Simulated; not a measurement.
# BaPbO3: what the fields show

```yaml
crystal:
  lattice:
    - [4.36222, 0.00000, 0.00000]
    - [0.00000, 4.36222, 0.00000]
    - [0.00000, 0.00000, 4.36222]
  atoms:
    - { symbol: Pb, position: [0.00000, 0.00000, 0.00000] }
    - { symbol: Ba, position: [0.50000, 0.50000, 0.50000] }
    - { symbol: O, position: [0.50000, 0.00000, 0.00000] }
    - { symbol: O, position: [0.00000, 0.00000, 0.50000] }
    - { symbol: O, position: [0.00000, 0.50000, 0.00000] }
```

Space group Pm-3m; a structure from a database of computed crystals, not necessarily the ambient phase.

These are results of an electronic-structure code, Kohn-Sham DFT of a periodic cell, PBE, built-in PAW, not measurements.

Core electrons are frozen (PAW), and the valence fields are smoothed inside the atomic spheres.

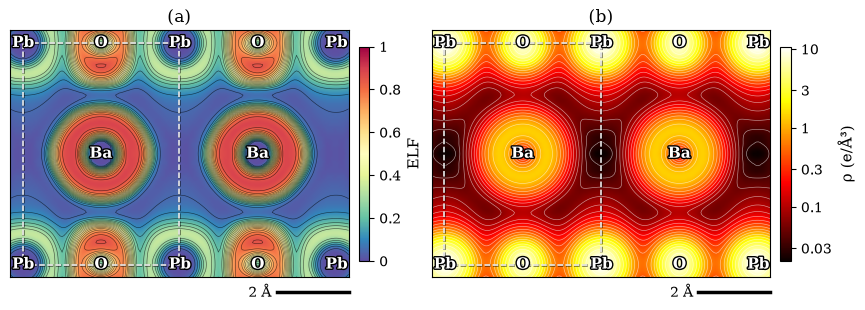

Figure 1. (a) electron localisation function; (b) valence charge density (pseudo) on the (101) plane of the conventional cell.

Question: Describe what can be read from this map.

Answer:
- The section cuts through Pb, Ba and O sites.
- Pb–O (2.18 Å): the density is about 0.6 e/Å³ at the midpoint; the ELF peaks at about 0.75 in the valence shell of O, 0.6 Å from its nucleus, and drops to about 0.20 between the two atoms.
- Ba–O (3.08 Å): ρ is about 0.12 e/Å³ halfway; the ELF is about 0.05 at the midpoint: no localised pair shows between them.
- Between the atoms the lowest density in this plane is 0.02 e/Å³.
- The features right at Ba lie inside the PAW spheres, where the map follows smoothed inner orbitals and isn't to be read closely.

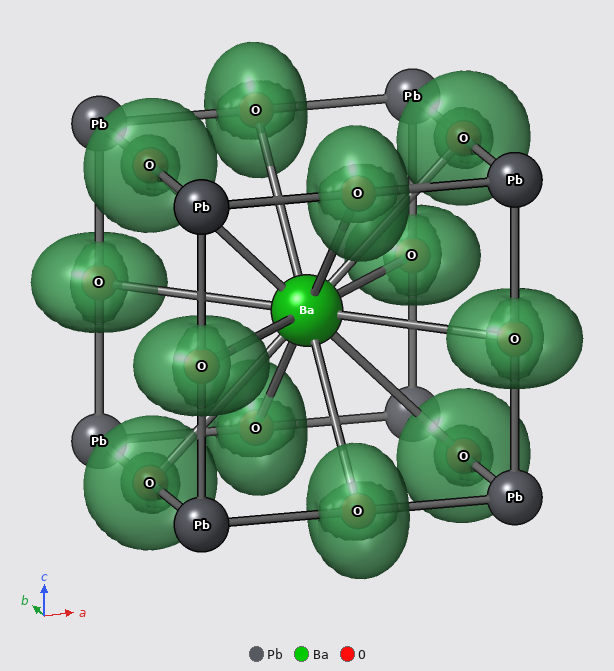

Figure 2. Isosurface of the electron localisation function at 0.75 (green), seen slightly off an axis. Core shells and regions of very low density are left out. Sticks mark near contacts.

Question: Where are the electrons localised?

Answer: At this value the surface marks out three regions wrapped around O (the valence shell of each), counted in one cell of 5 atoms. Regions shared between cells count once.

Question: Metal or insulator at this level of theory?

Answer: It has no gap at the Fermi level at this level of theory.

Time and hardware: the PBE single point behind this (5 atoms in its input) took 3.6 s on 2 threads of Intel Xeon at 2.7 GHz, with a peak memory of 0.41 GiB. Command: `dft run input.yaml --threads 2 --pin off --max-ram 5120MiB --backend cpu --events-out ev --progress --plain --runs-dir out`. The host was shared, so the time is rough. The program was a development build.
